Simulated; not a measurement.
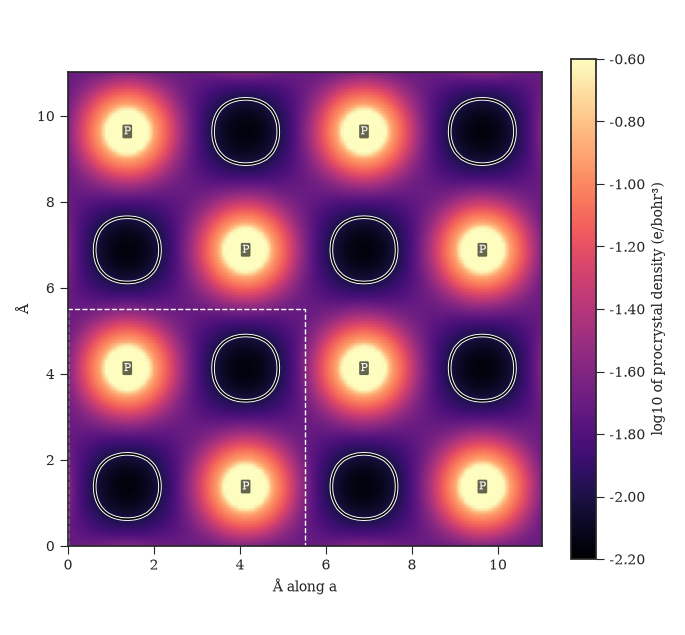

Procrystal electron density of AlP (F-43m, No. 216), computed on the section z = 0.250 (parallel to a and b; the dashed line is one cell). It is the sum of the densities of spherically averaged neutral Hartree-Fock atoms, not a self-consistent density. The black line is the 0.01 e/bohr³ contour that bounds the voids. The usual level for crystal voids is 0.002 e/bohr³; this crystal has almost no region below it, so a higher level is used, which marks the interstitial space of lowest density.

Origin of the cell: the geometry relaxed with DFT, PAW plane waves, pbe.

Space group F-43m (No. 216). a = 5.507 Å, b = 5.507 Å, c = 5.507 Å, α = 90.00°, β = 90.00°, γ = 90.00°
```json
{"atom": "Al", "site": "4a", "symmetry": "-43m", "x": "0.0000", "y": "0.0000", "z": "0.0000"}
{"atom": "P", "site": "4d", "symmetry": "-43m", "x": "0.2500", "y": "0.2500", "z": "0.7500"}
```

> What share of the cell is void by this measure?

The voids take about 12 % of the cell (20 Å³ of 167.0 Å³) and are bounded by about 77 Å² of surface per cell.

> Are the voids connected in the whole crystal?

Where they connect, they form a three-dimensional network.

> How low does the density fall, and where?

To about 0.0069 e/bohr³ near 0.25, 0.25, 0.25 (fractional), 2.4 Å from the nearest nucleus.

> At what density do the voids first join through the crystal?

At about 0.0087 e/bohr³, as a three-dimensional network.

Run time: the run behind this (2 atoms in its input) took 11 s (wall time) on 2 threads of Arm Neoverse V1, with a peak memory of 0.3 GiB. The command was `dft run input.yaml --threads 2 --pin off --max-ram 2560MiB --backend cpu --events-out ev --progress --plain --runs-dir out`. The host was shared with other jobs. The program was a development build.
